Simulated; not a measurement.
ZnS

```
CELL_PARAMETERS angstrom
0.00000 2.70465 -2.70465
0.00000 -2.70465 -2.70465
-5.88261 0.00000 0.00000
ATOMIC_POSITIONS crystal
Zn 0.50000 0.50000 0.50000
Zn 0.00000 0.00000 0.00000
S 0.00000 0.50000 0.25000
S 0.50000 0.00000 0.75000
```

Space group I-4m2; changed on purpose from its base cell (strain +0.0875 x Voigt [1, 0, 0, 0, 0, 0], atoms carried along); computed pressure about −4 GPa in this cell.

Computed with DFT PBE, scalar-relativistic, plane waves, PAW.

**Predict the valence pseudo-density and electron localisation function between the atoms.**

Zn–S (2.41 Å): ρ is about 0.45 e/Å³ halfway; the ELF peaks at about 0.90 in the valence shell of S, 0.8 Å from its nucleus, and is about 0.55 at the midpoint.

**Metal or insulator at this level of theory?**

It is gapped, with a Kohn–Sham gap of 1.6 eV at the computed k-points, an upper bound to the gap of this method.

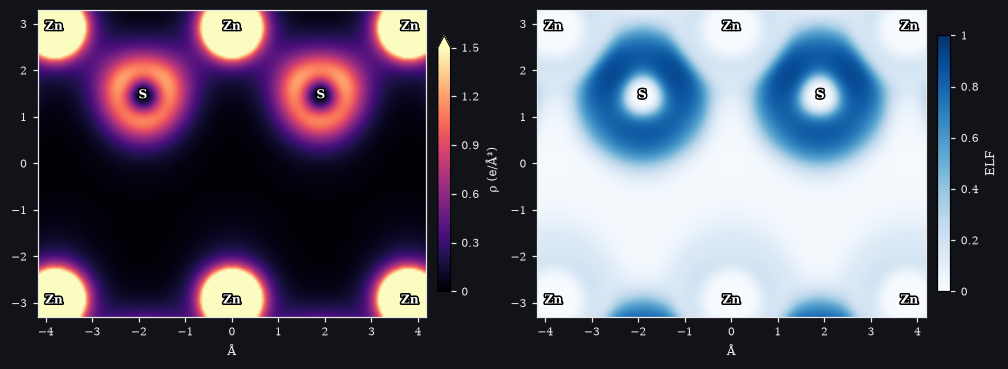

Computed valence pseudo-density and electron localisation function on the (010) plane of the conventional cell, in this order. 

Core electrons are frozen (PAW), and the valence fields are smoothed inside the atomic spheres.

Timing: the PBE single point behind this (2 atoms in its input) took 5.5 s of wall time on one thread of Arm Neoverse V2, with a peak memory of 0.35 GiB. Command: `dft run input.yaml --threads 1 --pin off --max-ram 2560MiB --backend cpu --events-out ev --progress --plain --runs-dir out`. The host was shared, and the program was a development build.
